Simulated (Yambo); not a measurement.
System: a single layer of P, 4 atoms in the cell; a = 3.28 Å, b = 34.86 Å, c = 4.63 Å, α = 90.00°, β = 90.00°, γ = 90.00°. Starting point: LDA, PseudoDojo 0.4.1 SR LDA standard, no spin polarisation, no spin-orbit coupling, 4×1×4 k mesh, 653 eV cutoff, fixed occupations (Yambo 5.3.0). Many-body step: HF with cutoff of exchange and Vxc 48 Ry.

In LDA the smallest gap over these k points is 0.85 eV, with direct gaps of 0.85 eV at Γ.

Q: What does HF give?

A: Over the k points that were corrected, the smallest gap goes from 0.85 eV in LDA (direct at Γ) to 6.05 eV in HF (direct at Γ), a change of +5.20 eV (+613 %).

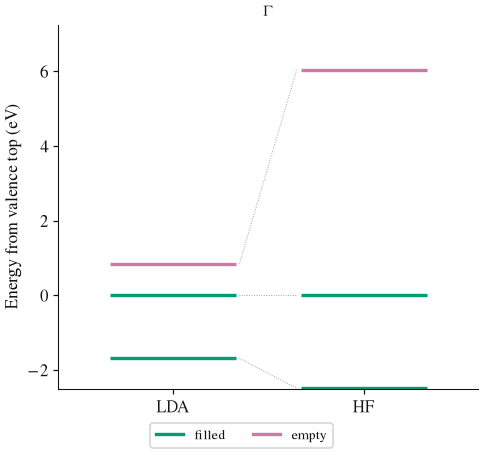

Levels at Γ in LDA and in HF, each set counted from its own valence top. Only the states that were corrected are drawn, so degenerate partners can be missing.

| k point | LDA direct gap (eV) | HF direct gap (eV) |
| --- | --- | --- |
| Γ | 0.85 | 6.05 |

Hartree-Fock has no screening and overstates gaps by far. The k mesh is coarse (spacing up to 0.48 Å⁻¹), so the values aren't converged.

Timing: the Yambo run behind this (4 atoms in its input) took 4.6 s on one thread of Intel Xeon at 2.5 GHz (Skylake/Cascade Lake). The host was shared with other jobs. The ground-state run before it isn't counted.
